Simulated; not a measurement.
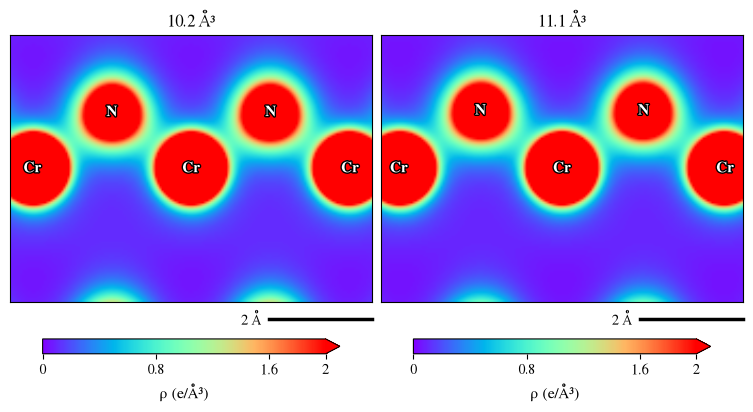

CrN. The valence pseudo-density of cells scaled evenly to different volumes (given per atom above each panel), on the (11̄0) plane of each (indices in the axes of the cell below), at one length scale and on one colour scale.

A structure from a database of computed crystals, not necessarily the ambient phase; spin-polarised.

All numbers below come from Kohn-Sham DFT of a periodic cell, PBEsol, built-in PAW.

In a PAW calculation such maps are meaningful between the atoms, not at the nuclei.

The largest cell:

```
Cr N
1.0
     0.00000    2.22881    2.22881
     2.22881    0.00000    2.22881
     2.22881    2.22881    0.00000
Cr N
1 1
Cartesian
  3.3432 3.3432 3.3432
  0.0000 0.0000 0.0000
```

| volume (Å³/atom) | Cr–N contact in the plane (Å) | ρ at its midpoint (e/Å³) | pressure (GPa) | largest moment (μB) | 
| --- | --- | --- | --- | --- |
| 10.22 | 1.879 | 0.903 | −1.6 | 1.44 | 
| 10.65 | 1.905 | ? | ? | ? | 
| 11.07 | 1.930 | 0.810 | −16.4 | 1.65 | 

**What values belong in the row with question marks?**

Over the known rows ln ρ falls by 2.13 per Å of Cr–N distance (the line through the two), which gives 0.854 e/Å³ at 1.905 Å; the calculation gives 0.855 e/Å³. For the pressure, a straight line in volume between the neighbouring rows gives −9.1 GPa; the calculation gives −9.6, lower because pressure rises ever faster on compression. For the largest moment, a straight line in volume between the neighbouring rows gives 1.55 μB; the calculation gives 1.57.

Run times: 3 timed runs behind this (PBEsol single point; inputs of 2 atoms) took 6.5 to 8.4 s of wall time each, on one thread of Intel Xeon at 2.3 GHz. Launch command: `dft run input.yaml --threads 1 --pin off --max-ram 3584MiB --backend cpu --events-out ev --progress --plain --runs-dir out`. The hosts were shared, so the times are rough. The program was a development build.
